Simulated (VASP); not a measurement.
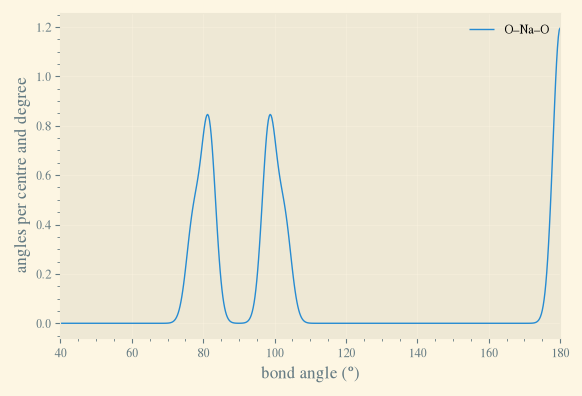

Bond-angle distributions computed from the structure of NaNiO₂; each angle is a Gaussian of σ = 2.0°. Bonds counted: Na–O up to 2.83 Å. Structure used: an entry of the Crystallography Open Database, as set up for an electronic-structure calculation.

> Where do the angles cluster?

O–Na–O: 77–81° (6 per centre); 99–103° (6 per centre); 180° (3 per centre)

> What coordination geometry do the angles point to, counting the bonds named above alone?

Na has 6 O neighbours in an octahedral arrangement (distorted).

The structure has space group C2/m (No. 12); other forms of this composition would give other results.

Cost: the PBE single point behind this (4 atoms in its input) took 2.2 min of wall time on one MPI rank of Intel Xeon 6975P-C (Granite Rapids). The host was shared with other jobs, which can slow a run.
